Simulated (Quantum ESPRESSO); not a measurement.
## Run report: MoW, geometry relaxation (part 1 of 2)

The run: geometry relaxation of MoW (Cmmm, 2 atoms in the cell). Method and program: Kohn-Sham DFT of a periodic cell, PBEsol, GBRV 1.5 PBEsol, no spin polarisation (Quantum ESPRESSO 7.5).

The structure derives from a Materials Project entry.

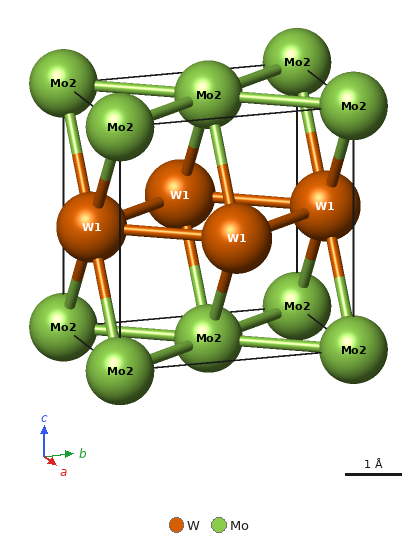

*The input geometry (ball-and-stick view of the cell 2 times as large as that of the calculation, set on its symmetry axes, seen slightly off an axis; atoms are numbered from 1 in the order of the input). An atom can appear more than once, as a periodic image.*

### Input
```
&CONTROL
  calculation = 'relax'
  prefix = 'pwscf'
  outdir = './tmp'
  pseudo_dir = './pseudo'
  tprnfor = .true.
  tstress = .true.
  disk_io = 'low'
  nstep = 40
  forc_conv_thr = 0.0004
  etot_conv_thr = 1d-05
/
&SYSTEM
  ibrav = 0
  A = 2.73609715
  nat = 2
  ntyp = 2
  ecutwfc = 56
  ecutrho = 448
  nbnd = 21
  occupations = 'smearing'
  smearing = 'fd'
  degauss = 0.00367493
/
&ELECTRONS
  conv_thr = 4d-10
  electron_maxstep = 120
  mixing_beta = 0.5
/
&IONS
  ion_dynamics = 'bfgs'
/
ATOMIC_SPECIES
W    183.8400 w_pbesol_v1.2.uspp.F.UPF
Mo    95.9500 mo_pbesol_v1.uspp.F.UPF
CELL_PARAMETERS alat
   0.5772027137   -0.8166008981    0.0000000000
   0.5772027137    0.8166008981    0.0000000000
   0.0000000000    0.0000000000    1.6725743531
ATOMIC_POSITIONS alat
W      0.5772027137    0.0000000000    0.8362871766
Mo     0.0000000000    0.0000000000    0.0000000000
K_POINTS automatic
7 7 4 0 0 0
```

Launch command:
```bash
OMP_NUM_THREADS=1 mpirun -n 2 pw.x -nk 2 -in pw.in > pw.out
```

### Log
```
This program is part of the open-source Quantum ESPRESSO suite
     for quantum simulation of materials; please cite
         "P. Giannozzi et al., J. Phys.:Condens. Matter 21 395502 (2009);
         "P. Giannozzi et al., J. Phys.:Condens. Matter 29 465901 (2017);
         "P. Giannozzi et al., J. Chem. Phys. 152 154105 (2020);
          URL
     in publications or presentations arising from this work. More details at

     Message from routine setup:
     using ibrav=0 with symmetry is DISCOURAGED, use correct ibrav instead

     K-points division:     npool     =       2
     Subspace diagonalization in iterative solution of the eigenvalue problem:
     a serial algorithm will be used

     G-vector sticks info
     --------------------
     sticks:   dense  smooth     PW     G-vecs:    dense   smooth      PW
     Sum         905     451    139                34963    12335    2209

     Using Slab Decomposition

     bravais-lattice index     =            0
     lattice parameter (alat)  =       5.1705  a.u.
     unit-cell volume          =     217.9439 (a.u.)^3
     number of atoms/cell      =            2
     number of atomic types    =            2
     number of electrons       =        28.00
     number of Kohn-Sham states=           21
     kinetic-energy cutoff     =      56.0000  Ry
     charge density cutoff     =     448.0000  Ry
     scf convergence threshold =      4.0E-10
     mixing beta               =       0.5000
     number of iterations used =            8  plain     mixing
     energy convergence thresh.=      1.0E-05
     force convergence thresh. =      4.0E-04
     Exchange-correlation= SLA  PW   PSX  PSC
                           (   1   4  10   8   0   0   0)
     nstep                     =           40

     celldm(1)=   5.170474  celldm(2)=   0.000000  celldm(3)=   0.000000
     celldm(4)=   0.000000  celldm(5)=   0.000000  celldm(6)=   0.000000

     crystal axes: (cart. coord. in units of alat)
               a(1) = (   0.577203  -0.816601   0.000000 )
               a(2) = (   0.577203   0.816601   0.000000 )
               a(3) = (   0.000000   0.000000   1.672574 )

     reciprocal axes: (cart. coord. in units 2 pi/alat)
               b(1) = (  0.866247 -0.612294  0.000000 )
               b(2) = (  0.866247  0.612294 -0.000000 )
               b(3) = ( -0.000000  0.000000  0.597881 )

     PseudoPot. # 1 for W  read from file:
     w_pbesol_v1.2.uspp.F.UPF
     Pseudo is Ultrasoft + core correction, Zval = 14.0
     Generated by new atomic code, or converted to UPF format
     Using radial grid of  923 points,  8 beta functions with:
                l(1) =   0
                l(2) =   0
                l(3) =   0
                l(4) =   1
                l(5) =   1
                l(6) =   2
                l(7) =   2
                l(8) =   3
     Q(r) pseudized with  6 coefficients,  rinner =    1.350   1.350   1.350
                                                       1.350   1.350   1.350
                                                       1.350

     PseudoPot. # 2 for Mo read from file:
     mo_pbesol_v1.uspp.F.UPF
     Pseudo is Ultrasoft + core correction, Zval = 14.0
     Generated by new atomic code, or converted to UPF format
     Using radial grid of  889 points,  6 beta functions with:
                l(1) =   0
                l(2) =   0
                l(3) =   1
                l(4) =   1
                l(5) =   2
                l(6) =   2
     Q(r) pseudized with  6 coefficients,  rinner =    1.000   1.000   1.000
                                                       1.000   1.000

     atomic species   valence    mass     pseudopotential
     W                14.00   183.84000     W ( 1.00)
     Mo               14.00    95.95000     Mo( 1.00)

      8 Sym. Ops., with inversion, found

   Cartesian axes

     site n.     atom                  positions (alat units)
         1        W      tau(   1) = (   0.5772027   0.0000000   0.8362872  )
         2        Mo     tau(   2) = (   0.0000000   0.0000000   0.0000000  )

     number of k points=    48  Fermi-Dirac smearing, width (Ry)=  0.0037
                       cart. coord. in units 2pi/alat
        k(    1) = (   0.0000000   0.0000000   0.0000000), wk =   0.0102041
        k(    2) = (   0.0000000   0.0000000   0.1494702), wk =   0.0204082
        k(    3) = (   0.0000000   0.0000000  -0.2989404), wk =   0.0102041
        k(    4) = (   0.1237495   0.0874706   0.0000000), wk =   0.0408163
        k(    5) = (   0.1237495   0.0874706   0.1494702), wk =   0.0816327
        k(    6) = (   0.1237495   0.0874706  -0.2989404), wk =   0.0408163
        k(    7) = (   0.2474991   0.1749412   0.0000000), wk =   0.0408163
        k(    8) = (   0.2474991   0.1749412   0.1494702), wk =   0.0816327
        k(    9) = (   0.2474991   0.1749412  -0.2989404), wk =   0.0408163
        k(   10) = (   0.3712486   0.2624118   0.0000000), wk =   0.0408163
        k(   11) = (   0.3712486   0.2624118   0.1494702), wk =   0.0816327
        k(   12) = (   0.3712486   0.2624118  -0.2989404), wk =   0.0408163
        k(   13) = (   0.2474991   0.0000000   0.0000000), wk =   0.0204082
        k(   14) = (   0.2474991   0.0000000   0.1494702), wk =   0.0408163
        k(   15) = (   0.2474991   0.0000000  -0.2989404), wk =   0.0204082
        k(   16) = (   0.3712486   0.0874706   0.0000000), wk =   0.0408163
        k(   17) = (   0.3712486   0.0874706   0.1494702), wk =   0.0816327
        k(   18) = (   0.3712486   0.0874706  -0.2989404), wk =   0.0408163
        k(   19) = (   0.4949982   0.1749412   0.0000000), wk =   0.0408163
        k(   20) = (   0.4949982   0.1749412   0.1494702), wk =   0.0816327
        k(   21) = (   0.4949982   0.1749412  -0.2989404), wk =   0.0408163
        k(   22) = (  -0.2474991  -0.3498824   0.0000000), wk =   0.0408163
        k(   23) = (  -0.2474991  -0.3498824   0.1494702), wk =   0.0816327
        k(   24) = (  -0.2474991  -0.3498824  -0.2989404), wk =   0.0408163
        k(   25) = (  -0.1237495  -0.2624118   0.0000000), wk =   0.0408163
        k(   26) = (  -0.1237495  -0.2624118   0.1494702), wk =   0.0816327
        k(   27) = (  -0.1237495  -0.2624118  -0.2989404), wk =   0.0408163
        k(   28) = (  -0.0000000  -0.1749412   0.0000000), wk =   0.0204082
        k(   29) = (  -0.0000000  -0.1749412   0.1494702), wk =   0.0408163
        k(   30) = (  -0.0000000  -0.1749412  -0.2989404), wk =   0.0204082
        k(   31) = (   0.4949982   0.0000000   0.0000000), wk =   0.0204082
        k(   32) = (   0.4949982   0.0000000   0.1494702), wk =   0.0408163
        k(   33) = (   0.4949982   0.0000000  -0.2989404), wk =   0.0204082
        k(   34) = (   0.6187477   0.0874706   0.0000000), wk =   0.0408163
        k(   35) = (   0.6187477   0.0874706   0.1494702), wk =   0.0816327
        k(   36) = (   0.6187477   0.0874706  -0.2989404), wk =   0.0408163
        k(   37) = (  -0.1237495  -0.4373530   0.0000000), wk =   0.0408163
        k(   38) = (  -0.1237495  -0.4373530   0.1494702), wk =   0.0816327
        k(   39) = (  -0.1237495  -0.4373530  -0.2989404), wk =   0.0408163
        k(   40) = (  -0.0000000  -0.3498824   0.0000000), wk =   0.0204082
        k(   41) = (  -0.0000000  -0.3498824   0.1494702), wk =   0.0408163
        k(   42) = (  -0.0000000  -0.3498824  -0.2989404), wk =   0.0204082
        k(   43) = (   0.7424973  -0.0000000   0.0000000), wk =   0.0204082
        k(   44) = (   0.7424973  -0.0000000   0.1494702), wk =   0.0408163
        k(   45) = (   0.7424973  -0.0000000  -0.2989404), wk =   0.0204082
        k(   46) = (  -0.0000000  -0.5248236   0.0000000), wk =   0.0204082
        k(   47) = (  -0.0000000  -0.5248236   0.1494702), wk =   0.0408163
        k(   48) = (  -0.0000000  -0.5248236  -0.2989404), wk =   0.0204082

     Dense  grid:    34963 G-vectors     FFT dimensions: (  36,  36,  60)

     Smooth grid:    12335 G-vectors     FFT dimensions: (  25,  25,  45)

     Initial potential from superposition of free atoms

     starting charge      27.8987, renormalised to      28.0000

     negative rho (up, down):  6.266E-02 0.000E+00
     Starting wfcs are   26 randomized atomic wfcs

     Self-consistent Calculation

     iteration #  1     ecut=    56.00 Ry     beta= 0.50
     Davidson diagonalization with overlap
     ethr =  1.00E-02,  avg # of iterations =  2.2

     Threshold (ethr) on eigenvalues was too large:
     Diagonalizing with lowered threshold

     Davidson diagonalization with overlap
     ethr =  4.23E-04,  avg # of iterations =  1.7

     negative rho (up, down):  6.434E-02 0.000E+00

     total energy              =    -298.35504919 Ry
     estimated scf accuracy    <       0.12425545 Ry

     iteration #  2     ecut=    56.00 Ry     beta= 0.50
     Davidson diagonalization with overlap
     ethr =  4.44E-04,  avg # of iterations =  2.0

     negative rho (up, down):  6.518E-02 0.000E+00

     total energy              =    -298.33265558 Ry
     estimated scf accuracy    <       0.23547214 Ry

     iteration #  3     ecut=    56.00 Ry     beta= 0.50
     Davidson diagonalization with overlap
     ethr =  4.44E-04,  avg # of iterations =  1.9

     negative rho (up, down):  6.636E-02 0.000E+00

     total energy              =    -298.37300388 Ry
     estimated scf accuracy    <       0.09398949 Ry

     iteration #  4     ecut=    56.00 Ry     beta= 0.50
     Davidson diagonalization with overlap
     ethr =  3.36E-04,  avg # of iterations =  1.0

     negative rho (up, down):  6.725E-02 0.000E+00

     total energy              =    -298.38251708 Ry
     estimated scf accuracy    <       0.00045794 Ry

     iteration #  5     ecut=    56.00 Ry     beta= 0.50
     Davidson diagonalization with overlap
     ethr =  1.64E-06,  avg # of iterations =  3.9

     negative rho (up, down):  6.728E-02 0.000E+00

     total energy              =    -298.38256795 Ry
     estimated scf accuracy    <       0.00001796 Ry

     iteration #  6     ecut=    56.00 Ry     beta= 0.50
     Davidson diagonalization with overlap
     ethr =  6.41E-08,  avg # of iterations =  2.6

     negative rho (up, down):  6.720E-02 0.000E+00

     total energy              =    -298.38257176 Ry
     estimated scf accuracy    <       0.00000063 Ry

     iteration #  7     ecut=    56.00 Ry     beta= 0.50
     Davidson diagonalization with overlap
     ethr =  2.24E-09,  avg # of iterations =  3.4

     negative rho (up, down):  6.716E-02 0.000E+00

     total energy              =    -298.38257195 Ry
     estimated scf accuracy    <       0.00000003 Ry

     iteration #  8     ecut=    56.00 Ry     beta= 0.50
     Davidson diagonalization with overlap
     ethr =  1.17E-10,  avg # of iterations =  2.4

     negative rho (up, down):  6.715E-02 0.000E+00

     total energy              =    -298.38257196 Ry
     estimated scf accuracy    <          1.8E-09 Ry

     iteration #  9     ecut=    56.00 Ry     beta= 0.50
     Davidson diagonalization with overlap
     ethr =  6.27E-12,  avg # of iterations =  3.5

     negative rho (up, down):  6.715E-02 0.000E+00

     End of self-consistent calculation

          k = 0.0000 0.0000 0.0000 (  1537 PWs)   bands (ev):

   -52.8617 -39.8761 -17.2039 -16.6827 -16.4692 -13.8631 -13.4959 -13.3292
    12.6963  15.7350  17.9028  19.8296  19.8719  20.2407  22.0469  22.7671
    23.0380  23.3907  24.1801  26.3728  31.8595

          k = 0.0000 0.0000 0.1495 (  1541 PWs)   bands (ev):

   -52.8616 -39.8768 -17.1578 -16.6789 -16.4691 -13.9298 -13.5026 -13.3291
    13.2860  15.8593  18.1391  19.4888  19.7148  20.5914  20.8599  22.5329
    23.0310  23.2290  24.0156  25.0195  33.6750

          k = 0.0000 0.0000-0.2989 (  1528 PWs)   bands (ev):

   -52.8615 -39.8775 -17.1098 -16.6751 -16.4691 -13.9983 -13.5093 -13.3291
    14.1695  15.7916  18.7598  18.7673  19.3572  19.5069  22.3007  22.3392
    22.9534  22.9805  23.0309  23.8541  35.6751

          k = 0.1237 0.0875 0.0000 (  1534 PWs)   bands (ev):

   -52.8488 -39.8523 -17.1652 -16.8061 -16.5395 -13.8620 -13.6389 -13.3937
    13.3906  16.3406  18.0702  19.5688  19.9721  20.5518  20.6461  22.6458
    22.7154  23.3312  24.4403  27.6543  31.2131

          k = 0.1237 0.0875 0.1495 (  1533 PWs)   bands (ev):

   -52.8487 -39.8528 -17.1318 -16.8077 -16.5390 -13.9116 -13.6355 -13.3944
    13.9253  16.4631  18.2494  19.2691  19.6158  19.6683  21.3634  22.3735
    22.7328  23.3299  24.1181  26.0784  33.1434

          k = 0.1237 0.0875-0.2989 (  1536 PWs)   bands (ev):

   -52.8486 -39.8534 -17.0957 -16.8114 -16.5385 -13.9577 -13.6358 -13.3951
    14.7830  16.2939  18.7960  18.8083  18.9080  18.9603  22.1320  22.3891
    23.2184  23.5281  23.6468  24.0270  35.9665

          k = 0.2475 0.1749 0.0000 (  1537 PWs)   bands (ev):

   -52.8197 -39.7983 -17.1807 -17.0765 -16.5839 -14.0502 -13.8606 -13.4329
    15.0490  17.2755  18.5765  18.9965  19.0017  19.1513  22.2409  22.5915
    23.1462  23.8122  24.0054  30.0445  30.5110

          k = 0.2475 0.1749 0.1495 (  1547 PWs)   bands (ev):

   -52.8197 -39.7985 -17.1946 -17.0688 -16.5854 -14.0381 -13.8624 -13.4302
    15.1924  17.0169  18.2073  18.5959  19.3802  19.6511  22.5951  22.7583
    23.0525  23.5632  24.0883  27.8886  31.8696

          k = 0.2475 0.1749-0.2989 (  1542 PWs)   bands (ev):

   -52.8196 -39.7987 -17.2033 -17.0667 -16.5874 -14.0172 -13.8717 -13.4282
    15.5268  16.4456  18.2813  18.2878  19.4986  19.8772  22.6050  22.7212
    23.7761  23.9624  24.8645  24.9215  33.9909

          k = 0.3712 0.2624 0.0000 (  1538 PWs)   bands (ev):
```

The PBEsol relaxation behind this (2 atoms in its input) took 18 s of wall time on 2 MPI ranks of Arm Neoverse V1. The host was shared, so the time is rough.
